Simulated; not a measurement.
Start from this file.

```
Fe Cr O
1.0
     2.91484    0.00000    0.00000
     0.00000    9.62105    0.00000
     0.00000    0.00000    9.85600
Fe Cr O
4 8 16
Direct
  0.50000 0.61280 0.75000
  0.00000 0.88720 0.25000
  0.00000 0.11280 0.75000
  0.50000 0.38720 0.25000
  0.50000 0.86860 0.57140
  0.00000 0.63140 0.07140
  0.00000 0.63140 0.42860
  0.50000 0.86860 0.92860
  0.00000 0.36860 0.57140
  0.50000 0.13140 0.07140
  0.50000 0.13140 0.42860
  0.00000 0.36860 0.92860
  0.00000 0.00000 0.50000
  0.00000 0.00000 0.00000
  0.50000 0.96560 0.75000
  0.00000 0.53440 0.25000
  0.50000 0.76400 0.11090
  0.00000 0.73600 0.61090
  0.00000 0.73600 0.88910
  0.50000 0.76400 0.38910
  0.50000 0.50000 0.50000
  0.50000 0.50000 0.00000
  0.00000 0.46560 0.75000
  0.50000 0.03440 0.25000
  0.00000 0.26400 0.11090
  0.50000 0.23600 0.61090
  0.50000 0.23600 0.88910
  0.00000 0.26400 0.38910
```

Q: What crystal do these data define?

A: Formula: Cr2FeO4. The structure has Cmcm (No. 63) symmetry and a base-centred orthorhombic lattice. With Z = 4, the cell contains 8 Cr, 4 Fe, 16 O. Each Fe has six O in a distorted trigonal prismatic arrangement at 2.03 to 2.33 Å. Each Cr has six O in a distorted octahedral arrangement at 1.98 to 2.06 Å. O takes three kinds of site: 4a with four Cr in a square planar arrangement at 2.05 Å; 4c with two Cr and two Fe in a distorted tetrahedral arrangement (1.99 Å to Cr, 2.03 Å to Fe); 8f with three Cr and two Fe (1.98 to 2.06 Å to Cr, 2.33 Å to Fe). Not all metal-metal contacts are counted. The bonds build a three-dimensional framework.

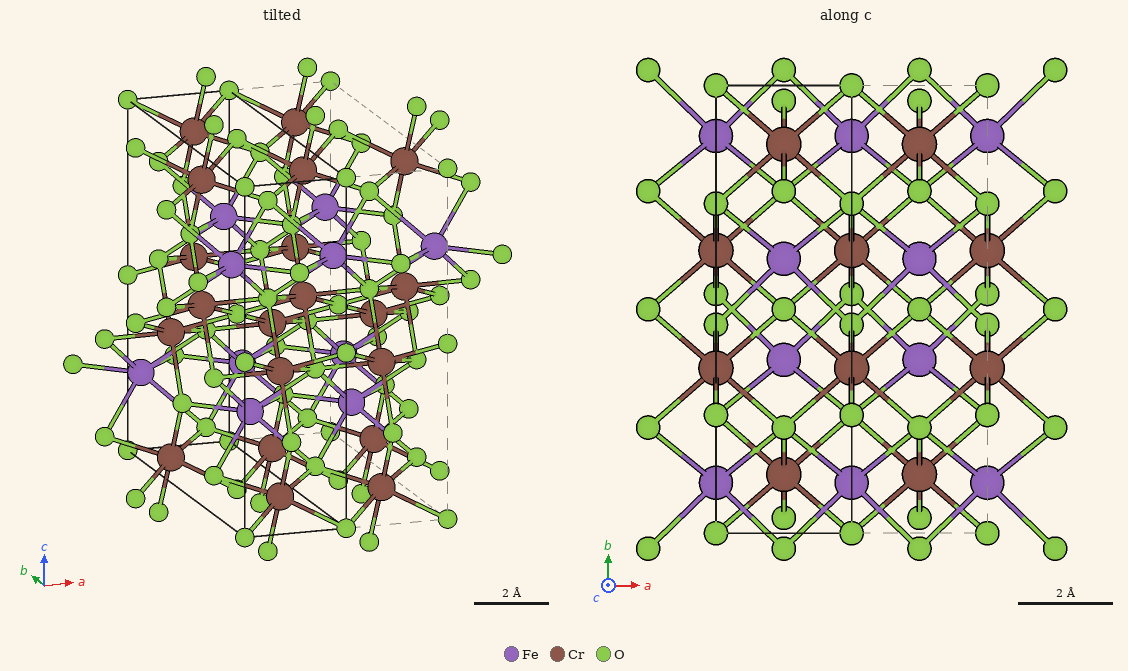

A ball-and-stick picture of a crystal structure, seen slightly off an axis and along the c axis. Shown are 2×1×1 repeats of the conventional unit cell, one of them outlined in solid lines. Some atoms of the next cells are drawn as well.

The geometry is that of a structure as deposited in the Crystallography Open Database, scaled to 103.2 % of the listed volume, without relaxation. A calculation with the program used it as input.

At this level of theory the cell isn't at rest (force components up to 0.6 eV/Å), so its distances can differ from those at equilibrium, the more so the softer the solid.

Timing: the run behind this (14 atoms in its input) took 4 min (wall time) on 2 threads (processor not recorded). The program was a development build.
